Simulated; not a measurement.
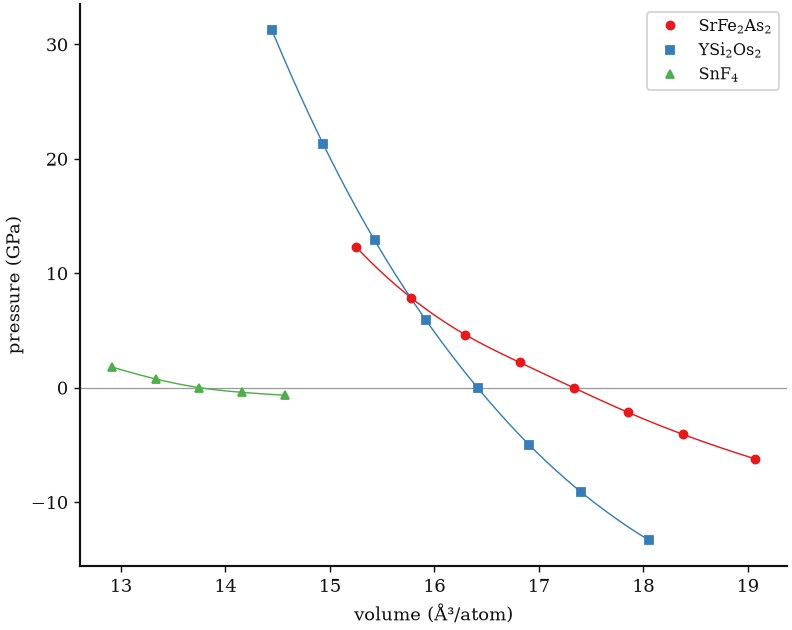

Plotted: pressure against volume, with one curve for each compound, for SnF₄, SrFe₂As₂ and YSi₂Os₂ (all in space group I4/mmm (No. 139)).

Calculation: third-order Birch-Murnaghan fit to density functional energies at scaled volumes of the given relaxed cell, shape and atoms relaxed at each volume (as far as symmetry leaves them free); energies count from the fitted minimum; plane waves with PAW datasets, Γ-centred k mesh. Level: PBEsol, no spin polarisation.

- wave cutoff: 420 eV
- occupations: Gaussian

Settings that differ: SrFe2As2: k mesh 10×10×10, smearing width 0.1 eV; YSi2Os2: k mesh 12×12×12, smearing width 0.1 eV; SnF4: k mesh 8×8×8, smearing width 0.02 eV.

The numbers behind the figure:

SrFe₂As₂:
```tsv
volume (Å³/atom)	pressure (GPa)
15.255	12.27
15.776	7.88
16.296	4.64
16.816	2.22
17.336	-0.01
17.856	-2.16
18.376	-4.06
19.069	-6.21
```

YSi₂Os₂:
```tsv
volume (Å³/atom)	pressure (GPa)
14.445	31.27
14.938	21.27
15.430	12.87
15.922	5.88
16.415	-0.01
16.907	-4.98
17.400	-9.08
18.056	-13.33
```

SnF₄:
```tsv
volume (Å³/atom)	pressure (GPa)
12.920	1.80
13.333	0.77
13.745	0.02
14.157	-0.40
14.570	-0.66
```

Keep in mind: no spin polarisation, a magnetic state may lie lower (SrFe2As2); pressure derivative unusual (SnF4); structure snapped to symmetry (SrFe2As2).

Wall-clock times with 5 atoms in the input, where recorded: PBEsol fixed-volume relaxation (18 runs), 44 s to 3 min each; PBEsol cell relaxation (3 runs), 65 s to 3.1 min each. They ran on one thread of Arm Neoverse V1 or Arm Neoverse V2. Each time covers all that its run computed. The hosts were shared with other jobs. The program was a development build.
